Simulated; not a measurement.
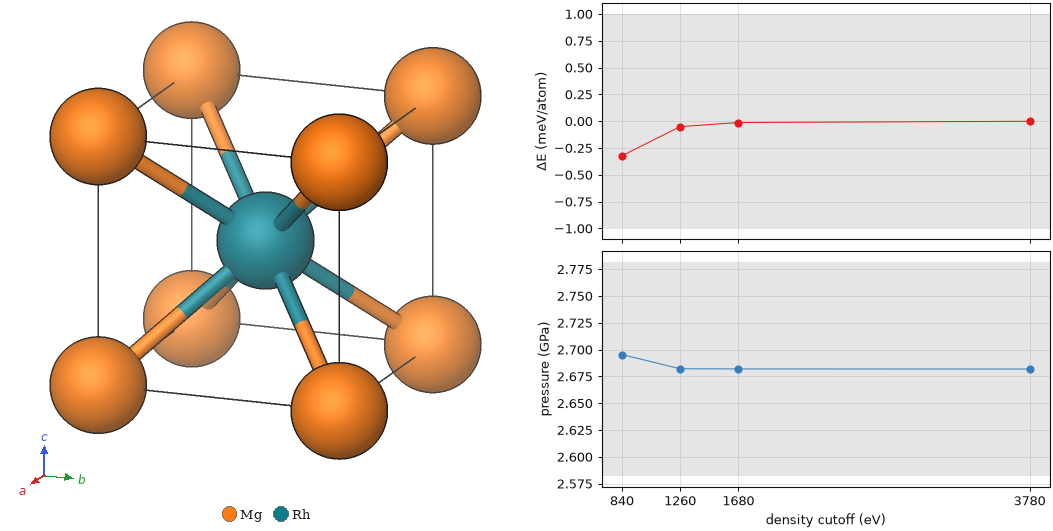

Beside the plot: the structure in its conventional cell.

Convergence test: the density cutoff is varied and all else is held.
MgRh (Pm-3m, 2 atoms in the cell); DFT PBE, scalar-relativistic, plane waves, PAW; cutoff 420 eV, 14×14×14 k-mesh, Gaussian smearing of 0.1 eV.
ΔE is the free energy less its value at the largest setting, 3780 eV.
Dashed lines or grey bands mark the tolerance: 1 meV/atom and 0.1 GPa.

From which setting is the free energy converged to 1 meV/atom?

The free energy is within 1 meV/atom of the largest setting's value at every setting shown, 840 eV included. The largest deviation is 0.3 meV/atom.

How does the pressure behave (tolerance 0.1 GPa)?

The pressure is within 0.1 GPa of the largest setting's value at every setting shown, 840 eV included. The largest deviation is 0.01 GPa.

Timing: 4 timed runs behind this (PBE single point; inputs of 2 atoms) took 2 to 3.5 s of wall time each, on 2 threads (processor not recorded). The program was a development build.
